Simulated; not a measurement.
AlAu2: several calculations on one system

Part 1: Relaxation

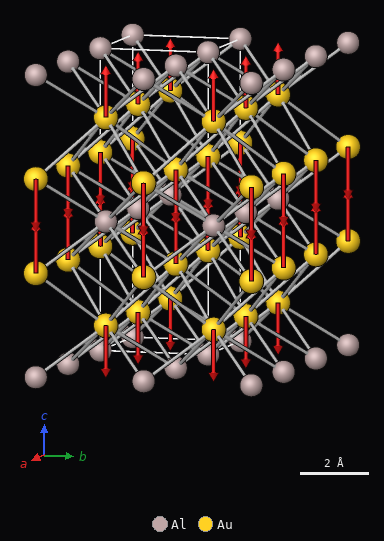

A relaxation of a crystal of AlAu$_{2}$ (set up in I4/mmm). The starting structure is drawn; red arrows show the displacements (the part carried along by the change of the cell is left out), magnified 100 times.

Style: ball-and-stick. Shown: the cell of the calculation, repeated 3 × 2 × 1 with one cell outlined, slightly off an axis.

Case: biaxial strain in the a-b plane of -1.5 %; c and atoms relaxed.

The calculation used an electronic-structure code, DFT PBE, scalar-relativistic, plane waves, PAW. Set-up: plane-wave cutoff 420 eV; k-point mesh 10 × 10 × 4; occupations gaussian; smearing width 0.1 eV; no spin polarisation; cell relaxed at fixed a, b, gamma; force threshold 0.008 eV/Å; at most 40 steps.

Q: Which element moves most?

A: Gold: up to 0.016 Å, against 0.000 Å for aluminium.

Q: What happened in the run?

A: After 3 accepted moves (4 points after the start) the energy has fallen by 1.6 meV per atom. The largest force component goes from 0.16 to 0.00014 eV/Å. Pressure: 2.65 GPa at the start and 1.20 GPa at the end. At 1 point the geometry stayed and the basis and grid were re-selected for the new cell (energy shift of 0.1 meV per atom at most each time). The largest moves relative to the cell, 0.016 Å, are those of Au atoms. Al stays in place. Cell: a = b unchanged at 3.318 Å, c 8.986 → 9.082 Å (+1.1 %). Volume +1.1 %. Some distances before and after: Au–Au 2.893 → 2.922 Å. The space group stays I4/mmm (No. 139). The run took about 50 core-seconds on a shared host.

Part 2: Relaxation

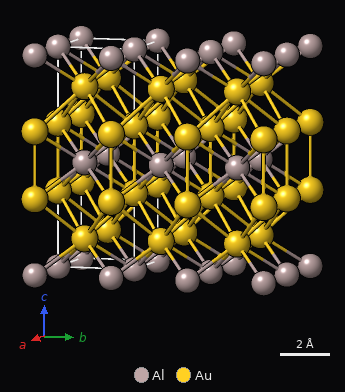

Crystalline AlAu2 (set up in I4/mmm), before the relaxation. A ball-and-stick model of the cell of the calculation, repeated 2 × 3 × 1 with one cell outlined, seen slightly off an axis.

Case: biaxial strain in the a-b plane of -3.0 %; c and atoms relaxed.

Theory: DFT PBE, scalar-relativistic, plane waves, PAW.

The input:
```yaml
crystal:
  lattice:
    - [3.2679013263, 0.0, 0.0]
    - [0.0, 3.2679013263, 0.0]
    - [0.0, 0.0, 9.066295708]
  atoms:
    - { symbol: Al, position: [0.0, 0.0, 0.0] }
    - { symbol: Al, position: [0.5, 0.5, 0.5] }
    - { symbol: Au, position: [0.5, 0.5, 0.1540887102] }
    - { symbol: Au, position: [0.0, 0.0, 0.3459112898] }
    - { symbol: Au, position: [0.0, 0.0, 0.6540887102] }
    - { symbol: Au, position: [0.5, 0.5, 0.8459112898] }
basis:
  ecutwfc: 420
kpoints:
  mp_grid: { grid: [10, 10, 4] }
hamiltonian:
  xc: pbe
scf:
  occupations: { method: gaussian, width: 0.1 }
output:
  forces: true
  stress: true
  eigenvalues: true
relax:
  adjacent_minimum: "off"
  f_tol: 0.008
  max_steps: 40
  cell: { stress_tol: 0.015, fix: [a, b, gamma] }
```

Launched with:
```bash
dft run input.yaml --threads 1 --pin off --max-ram 1331MiB --backend cpu --events-out ev --progress --plain --runs-dir out
```

> Where does the relaxation end?

After 5 accepted moves (7 points after the start) the energy has fallen by 4.8 meV per atom. Largest force component: 0.038 eV/Å at the start, under 0.0001 eV/Å at the end. Pressure: 6.03 GPa at the start and 2.35 GPa at the end. At 2 points the geometry stayed and the basis and grid were re-selected for the new cell (energy shift of 0.2 meV per atom at most each time). The largest moves relative to the cell, 0.013 Å, are those of Au3, Au4, Au5 and Au6. Au3 goes along −c. Al stays in place. The volume changes by +2.4 %, with a = b unchanged at 3.268 Å, c 9.066 → 9.288 Å (+2.4 %). Among the contacts that change: Au3–Au4 2.892 → 2.934 Å, Au3–Au6 2.794 → 2.836 Å, Al1–Au3 2.700 → 2.711 Å. The space group stays I4/mmm (No. 139). The run took about 100 core-seconds on a shared host.

After the run, drawn alike:

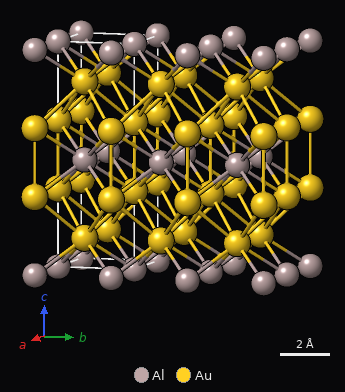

Part 3: A change

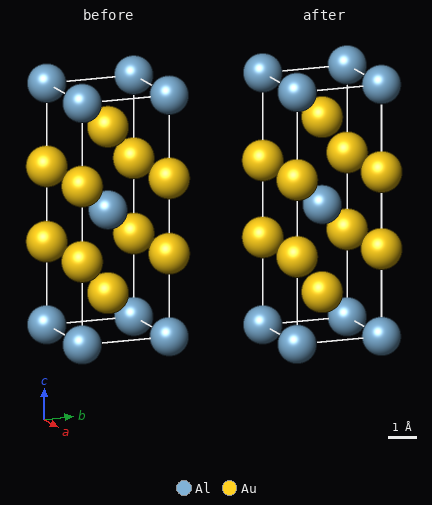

Left: a crystal of AlAu2 (set up in I4/mmm). Right: the same structure after one change, at the same scale. Style: spheres-only. Shown: the cell of the calculation, slightly off an axis.

Level of theory: DFT PBE, scalar-relativistic, plane waves, PAW. Set-up: plane-wave cutoff 420 eV; k-point mesh 10 × 10 × 4; occupations gaussian; smearing width 0.1 eV; no spin polarisation.

### What was changed?

Biaxial strain in the a–b plane, −3.0 %, is applied. The c axis and the atoms are relaxed.

### What does the change do?

Energy change: +11.3 meV per atom. The pressure goes from −0.1 to 2.4 GPa. The principal stresses (compression positive) are 0.0 GPa along c and 3.5 GPa across it. Cell: a = b 3.369 → 3.268 Å (−3.0 %), c 8.906 → 9.288 Å (+4.3 %). Volume −1.9 %. The largest moves relative to the cell, 0.030 Å, are those of Au atoms. Al stays in place. Near-neighbour distances before and after: Al–Au 3.065 → 3.226 Å, Au–Au 2.776 → 2.836 Å, Al–Au 2.757 → 2.711 Å, Au–Au 2.913 → 2.934 Å. The space group stays I4/mmm (No. 139).

Part 4: Series

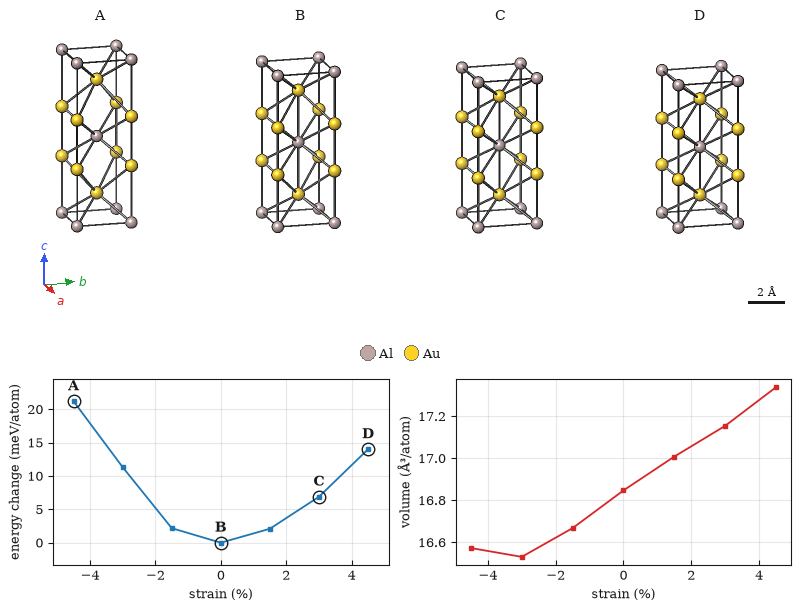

Members of a series of calculations on solid AlAu$_{2}$ (set up in I4/mmm), marked on the first curve. A ball-and-stick model of the cell of the calculation, seen slightly off an axis.

The calculation used DFT PBE, scalar-relativistic, plane waves, PAW. Settings: plane-wave cutoff 420 eV; k-point mesh 10 × 10 × 4; occupations gaussian; smearing width 0.1 eV; no spin polarisation.

Q: Which kind of strain is it, and how does the structure respond?

A: Biaxial strain in the a–b plane, c and atoms relaxed. A (strain −4.5 %): energy change 21.2 meV/atom, volume 16.57 Å³ per atom. B (strain 0.0 %): energy change 0.0 meV/atom, volume 16.85 Å³ per atom. C (strain 3.0 %): energy change 6.9 meV/atom, volume 17.15 Å³ per atom. D (strain 4.5 %): energy change 14.0 meV/atom, volume 17.34 Å³ per atom. The rest compares A with D. Cell: a = b 3.217 → 3.521 Å (+9.4 %), c 9.606 → 8.393 Å (−12.6 %). Volume +4.6 %. Some distances before and after: Al–Au 3.347 → 2.830 Å, Au–Au 2.912 → 2.733 Å, Al–Au 2.701 → 2.840 Å.
